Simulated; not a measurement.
# Single-point calculation, with input and output: KF

System: KF (I4/mmm, 2 atoms in the cell).
Method: DFT, PBEsol, all-electron LAPW, scalar-relativistic; levels at fixed fractional wave vectors of a strained or displaced cell, no spin polarisation.

The structure derives from an entry of the Crystallography Open Database. It belongs to a series of runs on one base structure; here: film at in-plane strain -0.005. Figures and captions count atoms from 1; the log counts them from 0 in places.

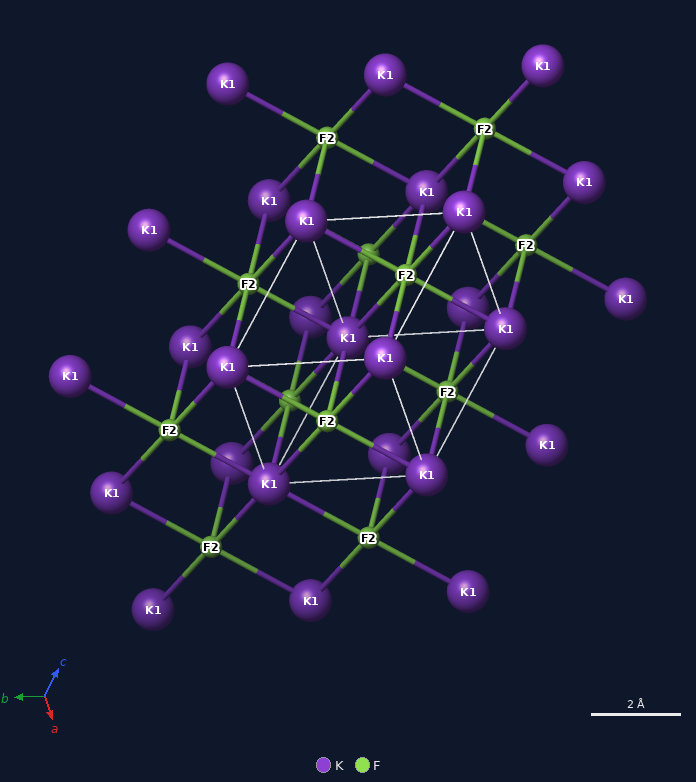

**Figure 1.** The input geometry (ball-and-stick view of the reduced cell, repeated 2 × 2 × 2, seen at an oblique angle; atoms are numbered from 1 in the order of the input). Near neighbours in the crystal (not all of them lie inside the picture): K has 6 F at 2.64 to 2.66 Å; F has 6 K at 2.64 to 2.66 Å.

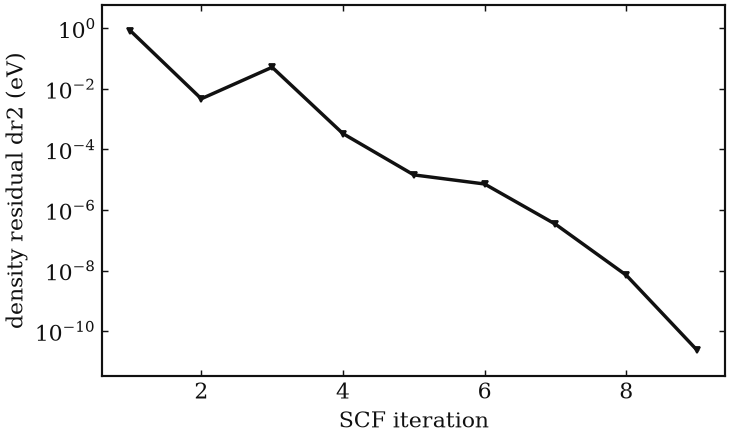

**Figure 2.** Convergence of the self-consistent field: density residual dr2 against the SCF iteration. The residual comes down, with one marked jump up, by a factor of about 10, at step 3.

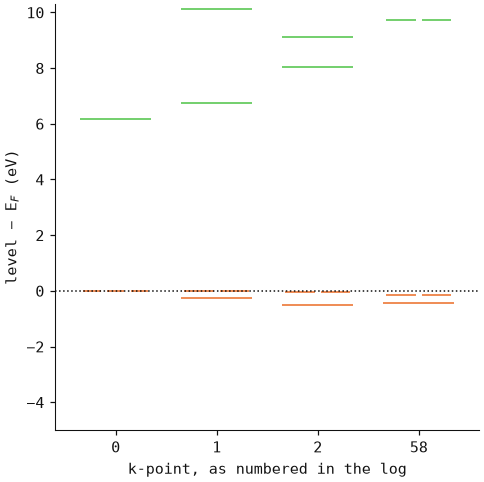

**Figure 3.** Kohn–Sham levels near the Fermi level (dotted) at the few k-points that the log prints; levels within 0.02 eV of each other stand side by side. Among these points the highest filled and lowest empty levels are 6.18 eV apart, which is the gap on the mesh.

The input that produced these results follows, with the program's output.

Input:
```yaml
crystal:
  lattice:
    - [2.64091650323, 2.64091650323, 0.0]
    - [-2.64091650323, 2.64091650323, 0.0]
    - [0.0, 2.64091650323, 2.65973419818]
  atoms:
    - { symbol: K, position: [0.0, 0.0, 0.0] }
    - { symbol: F, position: [0.5, 0.5, 0.0] }
kpoints:
  mp_grid: { grid: [8, 8, 8] }
scf:
  occupations: { method: fixed }
  convergence: { dr2_threshold: 1.0e-10 }
hamiltonian:
  xc: pbesol
  pseudopotentials: { kind: all_electron, lapw: { basis_error: 0.0005 } }
output:
  forces: true
  stress: true
  eigenstates:
    kpoints:
      - [0.0, 0.0, 0.0]
      - [-0.5, 0.5, 0.0]
      - [-0.5, -0.5, -0.5]
      - [0.0, 0.0, -0.5]
      - [0.0, -0.5, -0.5]
      - [0.0, 0.5, 0.0]
      - [-0.5, 0.0, 0.0]
      - [-0.5, 0.0, -0.5]
  eigenvalues: true
```

Launch command:
```bash
dft run input.yaml --threads 1 --pin off --max-ram 3072MiB --backend cpu --events-out ev --progress --plain --runs-dir out
```

The program's output:
```
LAPW: plane waves up to 7.692 Å⁻¹, error target 5.0e-4 eV per atom; small_component_spin mean_spin; F in spheres of 1.311 Å, 7 of its electrons in bands, Dirac shells []; K in spheres of 1.330 Å, 17 of its electrons in bands, Dirac shells [] (how accurate: hamiltonian.pseudopotentials.lapw.basis_error, Limitations)
Engine: dft, x86_64-unknown-linux-gnu
Pseudopotentials: kind: all_electron
Pseudopotential: K, LAPW, valence charge 17, lapw/all_electron/scalar/gaussian/K, Koelling and Harmon's equation, gaussian nucleus
Pseudopotential: F, LAPW, valence charge 7, lapw/all_electron/scalar/gaussian/F, Koelling and Harmon's equation, gaussian nucleus
Functional definition: PBEsol
  exchange = pbesol_x
  correlation = pbesol_c
davidson cushion auto → on  (no smearing: the cushion is to keep the highest requested band from converging to the state above it; pin scf.eigensolver.cushion to override)
Crystal: 2 atoms, lattice volume = 37.100 Å³
Basis set: ecut = 225.44999082815474 eV, 283 PW (Γ), exchange–correlation at level 2
Bands: 16, of which v1, the nominal top of the filled ones, is band 12 counted from 1 (11 counted from 0)
Symmetry: 16 space group operations
Space group: I4/mmm (ITA 139), of the structure as read, at distance tolerance 3.3e-5 Å
k-points: 59 of 512
Non-local potential: K, projectors of the file, none
Non-local potential: F, projectors of the file, none
Initial density: superposition of atomic densities (chi_scale 0.1, normalization cell, long waves kept (reshape's long-wave potential 0.00 eV rms))
Initial wavefunctions: plane waves of lowest kinetic energy (no species holds an atomic orbital)
Functional: x = pbesol(κ = 0.804, μ = 0.12345679012345678), c = pbesol(β = 0.046)
iter 1 solved again at ethr=3.43e-3 eV; its pass at ethr=1.00e-1 eV (dr2=8.23e-1 eV) is discarded
SCF iter   1: F=—  HF=-19077.537126 eV  |F-HF|=—  |Δ(HF+E_count)|=         —  Δρ=3.69e-2  dr2=8.23e-1  ethr=3.43e-3  ⟨swp⟩=2.0  Hψ=5910  notcnv=0
preconditioner: auto → none  [insulator: Δε(μ)=8.576 eV  Ē_g=20.876 eV  n_scr=14 (ndim 8)  ℏωp=24.4 eV  f_vac=0.000  ε∞_Penn≈2.4]
iter 2 solved again at ethr=1.96e-5 eV; its pass at ethr=3.43e-3 eV (dr2=4.71e-3 eV) is discarded
SCF iter   2: F=—  HF=-19076.668400 eV  |F-HF|=—  |Δ(HF+E_count)|=   8.69e-1  Δρ=4.39e-3  dr2=4.70e-3  ethr=1.96e-5  ⟨swp⟩=2.8  Hψ=5597  notcnv=0  defer=2
SCF iter   3: F=—  HF=-19076.383116 eV  |F-HF|=—  |Δ(HF+E_count)|=   2.85e-1  Δρ=9.25e-3  dr2=5.17e-2  ethr=1.96e-5  ⟨swp⟩=3.8  Hψ=3698  notcnv=0
SCF iter   4: F=—  HF=-19076.380191 eV  |F-HF|=—  |Δ(HF+E_count)|=   2.93e-3  Δρ=8.25e-4  dr2=3.32e-4  ethr=1.96e-5  ⟨swp⟩=4.0  Hψ=3932  notcnv=0
SCF iter   5: F=—  HF=-19076.378592 eV  |F-HF|=—  |Δ(HF+E_count)|=   1.60e-3  Δρ=1.83e-4  dr2=1.44e-5  ethr=1.38e-6  ⟨swp⟩=3.0  Hψ=3536  notcnv=0
SCF iter   6: F=—  HF=-19076.378607 eV  |F-HF|=—  |Δ(HF+E_count)|=   1.47e-5  Δρ=1.10e-4  dr2=7.20e-6  ethr=6.00e-8  ⟨swp⟩=4.0  Hψ=3854  notcnv=0
SCF iter   7: F=—  HF=-19076.378621 eV  |F-HF|=—  |Δ(HF+E_count)|=   1.37e-5  Δρ=2.40e-5  dr2=3.39e-7  ethr=3.00e-8  ⟨swp⟩=3.0  Hψ=3392  notcnv=0
SCF iter   8: F=—  HF=-19076.378620 eV  |F-HF|=—  |Δ(HF+E_count)|=   4.99e-8  Δρ=3.43e-6  dr2=7.01e-9  ethr=1.41e-9  ⟨swp⟩=3.5  Hψ=3493  notcnv=0
SCF iter   9: F=-19076.378620 eV  HF=-19076.378620 eV  |F-HF|=5.09e-11  |Δ(HF+E_count)|=   2.18e-9  Δρ=1.98e-7  dr2=2.34e-11  ethr=2.92e-11  ⟨swp⟩=3.8  Hψ=3599  notcnv=0
SCF 1 converged in 9 iterations: F = -19076.378620 eV  dr2 = 2.34e-11
NSCF: frozen V_eff on 8 k-points
SCF converged after 9 iterations
Free energy (F): -19076.378620 eV
Harris-Foulkes:  -19076.378620 eV  (|F-HF|=5.09e-11)
Internal energy: -19076.378620 eV  (E = F + TS)
E sigma→0 (E₀):  -19076.378620 eV
Fermi energy:    1.918866 eV
--- Per-component energies (eV) ---
  E_band       = -2408.501951
  E_kinetic    = 19183.108605
  E_xc         = -1164.418300
  E_electrostatic = -37095.068925  (all electrons and nuclei)
  E_smearing   = -0.000000  (= −TS)
  E_closure    = 0.000000  (closes the sum)
  E_atoms      = -19067.881260  (free atoms, spherical and without spin; not in F)
  Σ components = -19076.378620   (vs F -19076.378620, Δ=0.00e0)
  Basis errors (estimates in eV, not in F): energy 1.6e-4 per atom: plane waves 1.4e-4 (7.3e-5 summed), levels above the bands 0.0e0, relativity 8.6e-9, radial functions 1.5e-5, core shells 1.2e-10; eigenvalues (radial functions only) 2.1e-5; not estimated: angular momenta, meshes, grids; target (lapw.basis_error) 5.0e-4; muffin-tin radii F 1.311 Å, K 1.330 Å
--- Forces (eV/Å), atoms counted from 1 ---
  atom   1  K      0.00000000     0.00000000     0.00000000
  atom   2  F      0.00000000    -0.00000000     0.00000000
  max |Σ_I F_I| component: 2.96e-31 eV/Å
--- Stress (GPa, compression-positive) ---
        0.368580       0.000000       0.000000
        0.000000       0.368580       0.000000
        0.000000       0.000000      -0.031258
  P = ⅓ Tr σ = 0.2353 GPa (2.353 kbar)
--- Band table (eV; the first three rows and the last of 59) ---
  k-point 0: bands = ["-341.2722", "-268.2981", "-268.2971", "-268.2971", "-23.9633", "-16.6262", "-7.2544", "-7.2537", "-7.2537", "1.9071", "1.9189", "1.9189", "8.0964", "12.5919", "12.6357", "12.6357"]
  k-point 1: bands = ["-341.2722", "-268.2981", "-268.2971", "-268.2971", "-23.9424", "-16.6432", "-7.2878", "-7.2878", "-7.2771", "1.6505", "1.9013", "1.9013", "8.6627", "12.0285", "13.0469", "13.0469"]
  k-point 2: bands = ["-341.2722", "-268.2981", "-268.2971", "-268.2971", "-23.8937", "-16.6660", "-7.4351", "-7.3700", "-7.3700", "1.4006", "1.8747", "1.8747", "9.9430", "11.0447", "14.1247", "14.1247"]
  k-point 58: bands = ["-341.2722", "-268.2981", "-268.2971", "-268.2971", "-23.8229", "-16.6797", "-7.6937", "-7.6937", "-7.3526", "1.4859", "1.7678", "1.7678", "11.6323", "11.6323", "13.2185", "15.3579"]
```

Summary:

| quantity | value |
| --- | --- |
| outcome | converged |
| space group (tolerance 0.01 Å) | I4/mmm (139) |
| electrons in bands | 24 |
| free energy | −19076.3786 eV |
| Fermi energy | 1.919 eV |
| gap on the k-point mesh | 6.18 eV |
| pressure | 0.24 GPa |
| largest force (length of the vector) | under 0.001 eV/Å |
| hardware | 1 thread of Intel Xeon (Granite Rapids), 64 GiB of memory available, shared host |
| wall time | 4.7 s |
| peak memory | 0.35 GiB |
